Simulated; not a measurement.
## Run report: BaCu₁₃, single-point calculation (part 2 of 2)

BaCu₁₃ (28 atoms in the cell); DFT r2SCAN, scalar-relativistic, plane waves, PAW, no spin polarisation; cutoff 500 eV, 4×4×4 k-mesh, Gaussian smearing of 0.1 eV. The structure derives from a Materials Project entry.

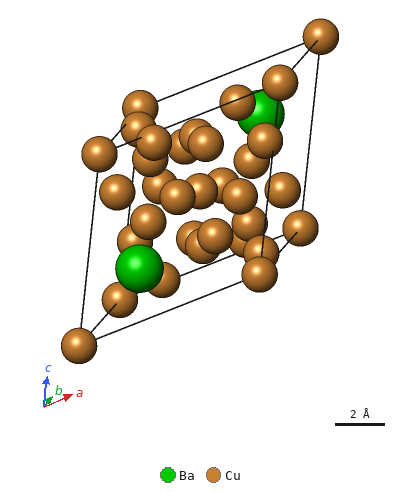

Figure 1. The structure as given in the input (spheres-only view of the cell of the calculation, seen slightly off an axis). An atom can appear more than once, as a periodic image.

Output, continued:
```
  k-point 0: bands = ["-101.9153", "-101.9153", "-101.5295", "-101.5233", "-101.5233", "-101.5233", "-101.5210", "-101.5210", "-101.5210", "-101.5205", ... 99 levels left out ..., "1.8023", "1.8023", "1.8023", "5.7652", "8.0043", "8.4274", "8.4274", "8.4274", "9.3064", "9.3064", "9.5692", "9.5692", "9.5692", "9.7222", "9.7222", "9.7222", "10.0401", "10.0401", "10.0596", "10.2642", "10.2642", "10.2642", "10.2840", "10.2840", "10.2840", "10.7810", "10.7862", "10.9114", "10.9114",
      "10.9114", "10.9246", "10.9246", "10.9246", "11.0307", "11.0307", "11.1069", "11.2291", "11.2291", "11.2291", "11.2303", "11.2303", "11.2303", "11.2732", "11.3048", "11.3048", "11.3243", "11.3243", "11.3473", "11.3473", "11.3473", "11.3684", "11.3684", "11.3684", "11.3950", "11.3950", "11.3950", "11.4200", "11.4200", "11.4200", "11.5219", "11.5219", "11.5219", "11.5777", "11.5777", "11.5777", "11.7079", "11.7163", "11.7163", "11.7163",
      "11.7796", "11.7796", "11.7901", "11.7901", "11.7901", "11.7931", "11.9810", "11.9810", "11.9842", "11.9842", "11.9842", "12.0039", "12.1019", "12.1019", "12.1672", "12.1672", "12.1672", "12.1938", "12.1938", "12.1938", "12.2108", "12.2108", "12.2108", "12.2888", "12.2888", "12.2888", "12.3017", "12.3017", "12.3017", "12.3566", "12.3566", "12.3954", "12.3954", "12.3954", "12.5946", "12.5946", "12.6466", "12.6466", "12.6466", "12.6544",
      "12.6544", "12.6544", "12.7540", "12.7540", "12.7540", "12.7885", "12.7885", "12.7885", "12.8897", "12.8897", "12.9153", "12.9918", "12.9918", "12.9918", "13.0429", "13.0429", "13.0429", "13.0474", "13.0474", "13.0474", "13.1051", "13.1051", "13.1051", "13.1542", "13.1542", "13.2464", "13.2464", "13.3079", "13.3134", "13.3134", "13.3134", "13.5046", "13.5046", "13.5046", "13.6713", "13.6713", "13.6713", "14.1509", "14.3143", "15.7095",
      "15.7095", "15.7095", "15.8091", "15.8091", "16.4465", "16.4465", "16.4465", "17.7860", "17.7860", "17.7860", "18.5621", "18.5621", "18.5621", "18.5816", "18.5816", "19.5123", "19.5123", "19.5123", "20.1073", "20.1073", "20.1073", "20.1107", "20.1107", "20.1107", "20.6145", "21.2197", "21.2956", "21.2956", "21.2956", "21.4189", "21.4189", "21.5594", "21.5594", "21.5594", "21.6565", "22.7325", "22.7325", "22.7325", "22.9523", "22.9524",
      "24.1652", "24.1652", "24.1652", "24.2554", "24.2554", "24.2554", "24.3575", "24.3575", "24.3575", "24.4976", "24.6923"]
  k-point 1: bands = ["-101.9153", "-101.9153", "-101.5289", "-101.5249", "-101.5233", "-101.5233", "-101.5217", "-101.5217", "-101.5203", "-101.5203", ... 99 levels left out ..., "1.7892", "1.7950", "1.7950", "6.0029", "7.3866", "8.4908", "8.4908", "8.7941", "9.0114", "9.0114", "9.3794", "9.6683", "9.6683", "9.7389", "9.9339", "9.9339", "10.0655", "10.0655", "10.1214", "10.1214", "10.1892", "10.3011", "10.3163", "10.4349", "10.4349", "10.7626", "10.8137", "10.8495", "10.8495",
      "10.9445", "10.9619", "10.9619", "10.9970", "11.0592", "11.0653", "11.0653", "11.1228", "11.1228", "11.1258", "11.2057", "11.2065", "11.2065", "11.2432", "11.2621", "11.2621", "11.2717", "11.2717", "11.2923", "11.2941", "11.2941", "11.3329", "11.3527", "11.3527", "11.3643", "11.3665", "11.3919", "11.3919", "11.4551", "11.4551", "11.5130", "11.5232", "11.5935", "11.5935", "11.5993", "11.6163", "11.6163", "11.7079", "11.7079", "11.7489",
      "11.7489", "11.7492", "11.8731", "11.8731", "11.9275", "11.9489", "11.9489", "11.9723", "12.0176", "12.0176", "12.0335", "12.0822", "12.0822", "12.0860", "12.1218", "12.1218", "12.1556", "12.1857", "12.2216", "12.2216", "12.2733", "12.2733", "12.2838", "12.3053", "12.3053", "12.3176", "12.3838", "12.3838", "12.4066", "12.4097", "12.4097", "12.4191", "12.4224", "12.4224", "12.4597", "12.4597", "12.6279", "12.6412", "12.6412", "12.6739",
      "12.7051", "12.7051", "12.7460", "12.7573", "12.7573", "12.7815", "12.8280", "12.8280", "12.8635", "12.9116", "12.9116", "12.9488", "12.9922", "12.9983", "12.9983", "13.0095", "13.0134", "13.0134", "13.0241", "13.0571", "13.0571", "13.0943", "13.0943", "13.1147", "13.1374", "13.1374", "13.1698", "13.1698", "13.2250", "13.2549", "13.2557", "13.2557", "13.5289", "13.5653", "13.5653", "14.0890", "14.0890", "14.8413", "14.8413", "14.9529",
      "15.2673", "15.6350", "15.9091", "15.9091", "16.5702", "16.5959", "16.5959", "16.9246", "17.2769", "17.2769", "17.7232", "18.3369", "18.3369", "18.4137", "18.4137", "18.4455", "19.6522", "19.6522", "20.0923", "20.0923", "20.1108", "20.4041", "20.7624", "20.7624", "20.8301", "21.5717", "21.5717", "21.6980", "21.9002", "21.9002", "22.0148", "22.3058", "22.3058", "22.4089", "22.4491", "22.7506", "23.1496", "23.1496", "23.2861", "23.3498",
      "23.3498", "23.7699", "23.7699", "23.9997", "24.0483", "24.0483", "24.1774", "24.2609", "24.2609", "24.3469", "24.4613"]
  k-point 2: bands = ["-101.9153", "-101.9153", "-101.5272", "-101.5272", "-101.5228", "-101.5228", "-101.5228", "-101.5228", "-101.5194", "-101.5194", ... 99 levels left out ..., "1.7787", "1.7787", "1.7787", "6.6151", "6.6151", "8.6829", "8.6829", "8.6829", "8.6829", "9.0127", "9.0127", "9.8963", "9.8963", "9.8963", "9.8963", "10.0687", "10.0687", "10.0709", "10.0709", "10.0709", "10.0709", "10.3212", "10.3212", "10.6751", "10.6751", "10.6751", "10.6751", "10.8822", "10.8822",
      "11.0004", "11.0004", "11.0004", "11.0004", "11.0055", "11.0055", "11.0627", "11.0627", "11.1588", "11.1588", "11.1588", "11.1588", "11.2107", "11.2107", "11.2107", "11.2107", "11.2146", "11.2146", "11.2267", "11.2267", "11.3023", "11.3023", "11.3023", "11.3023", "11.3519", "11.3519", "11.4204", "11.4204", "11.4204", "11.4204", "11.4269", "11.4269", "11.6233", "11.6233", "11.6233", "11.6233", "11.6657", "11.6657", "11.7225", "11.7225",
      "11.7225", "11.7225", "11.9789", "11.9789", "11.9789", "11.9789", "12.0308", "12.0308", "12.0308", "12.0308", "12.0756", "12.0756", "12.1022", "12.1022", "12.2081", "12.2081", "12.2081", "12.2081", "12.2421", "12.2421", "12.2841", "12.2841", "12.3118", "12.3118", "12.3118", "12.3118", "12.3399", "12.3399", "12.3399", "12.3399", "12.4737", "12.4737", "12.5451", "12.5451", "12.5451", "12.5451", "12.6003", "12.6003", "12.6003", "12.6003",
      "12.6155", "12.6155", "12.7185", "12.7185", "12.8153", "12.8153", "12.8153", "12.8153", "12.8207", "12.8207", "12.9565", "12.9565", "12.9571", "12.9571", "12.9571", "12.9571", "13.0374", "13.0374", "13.0547", "13.0547", "13.0547", "13.0547", "13.0993", "13.0993", "13.0993", "13.0993", "13.1472", "13.1472", "13.1901", "13.1901", "13.1901", "13.1901", "13.9117", "13.9117", "13.9117", "13.9117", "14.4182", "14.4182", "15.2809", "15.2809",
      "15.2809", "15.2809", "16.0486", "16.0486", "16.4278", "16.4278", "16.4278", "16.4278", "16.4979", "16.4979", "17.4554", "17.4554", "18.3885", "18.3885", "18.3885", "18.3885", "20.2993", "20.2993", "20.3925", "20.3925", "20.3925", "20.3925", "21.2159", "21.2159", "21.3973", "21.3973", "21.3973", "21.3974", "21.7523", "21.7523", "22.4056", "22.4056", "22.4056", "22.4056", "23.3738", "23.3738", "23.3738", "23.3738", "23.5499", "23.5499",
      "23.8029", "23.8029", "23.8029", "23.8029", "23.9574", "23.9574", "24.5541", "24.5541", "24.5541", "24.5541", "24.6459"]
  k-point 7: bands = ["-101.9153", "-101.9153", "-101.5262", "-101.5262", "-101.5254", "-101.5254", "-101.5215", "-101.5215", "-101.5199", "-101.5199", ... 99 levels left out ..., "1.7762", "1.8160", "1.8160", "6.8389", "6.8389", "7.8120", "7.8120", "8.8694", "8.8694", "9.6678", "9.6678", "9.7390", "9.7390", "9.8683", "9.8683", "10.0111", "10.0111", "10.0538", "10.0538", "10.2192", "10.2192", "10.4321", "10.4321", "10.6388", "10.6388", "10.7594", "10.7594", "10.8413", "10.8413",
      "10.9044", "10.9044", "11.0018", "11.0018", "11.0184", "11.0184", "11.0281", "11.0281", "11.0902", "11.0902", "11.1065", "11.1065", "11.1276", "11.1276", "11.1643", "11.1643", "11.2207", "11.2207", "11.2619", "11.2619", "11.2962", "11.2962", "11.2963", "11.2963", "11.3585", "11.3585", "11.3590", "11.3590", "11.4009", "11.4009", "11.5577", "11.5577", "11.5642", "11.5642", "11.5928", "11.5928", "11.7164", "11.7164", "11.7940", "11.7940",
      "11.7948", "11.7948", "11.8556", "11.8556", "11.8895", "11.8895", "12.1077", "12.1077", "12.1400", "12.1400", "12.1567", "12.1567", "12.1858", "12.1858", "12.1860", "12.1860", "12.1876", "12.1876", "12.2593", "12.2593", "12.3075", "12.3075", "12.3115", "12.3115", "12.3716", "12.3716", "12.3826", "12.3826", "12.4100", "12.4100", "12.4904", "12.4904", "12.5226", "12.5226", "12.5466", "12.5466", "12.5558", "12.5558", "12.6237", "12.6237",
      "12.6315", "12.6315", "12.6616", "12.6616", "12.6747", "12.6747", "12.7298", "12.7298", "12.7817", "12.7817", "12.9025", "12.9025", "12.9478", "12.9478", "12.9687", "12.9687", "13.0240", "13.0240", "13.0494", "13.0494", "13.0583", "13.0583", "13.1444", "13.1444", "13.1463", "13.1463", "13.1519", "13.1519", "13.2264", "13.2264", "13.3440", "13.3440", "13.9882", "13.9882", "14.0489", "14.0489", "14.5088", "14.5088", "14.9024", "14.9024",
      "15.4058", "15.4058", "15.5903", "15.5903", "16.0010", "16.0010", "16.3288", "16.3288", "16.7366", "16.7366", "16.8971", "16.8971", "19.0491", "19.0491", "19.2524", "19.2524", "20.0401", "20.0401", "20.0701", "20.0701", "20.6572", "20.6572", "20.7244", "20.7244", "21.7589", "21.7589", "21.8131", "21.8131", "22.1397", "22.1397", "22.5899", "22.5899", "22.6675", "22.6675", "22.7141", "22.7141", "23.1818", "23.1818", "23.2596", "23.2596",
      "23.6290", "23.6290", "23.7746", "23.7746", "23.9953", "23.9953", "24.2999", "24.2999", "24.3952", "24.3953", "24.5977"]
```

Results in brief:

- outcome: converged
- space group (tolerance 0.01 Å): Fm-3c (226)
- electrons treated: 514
- free energy: −184341.4359 eV
- Fermi energy: 14.927 eV
- gap on the k-point mesh: none (metallic)
- pressure: −0.16 GPa
- largest force (length of the vector): 0.025 eV/Å
- hardware: 8 threads of Arm Neoverse V2, 128 GiB of memory available, shared host
- wall time: 33 s (CPU time 4.2 min)
- peak memory: 5.7 GiB
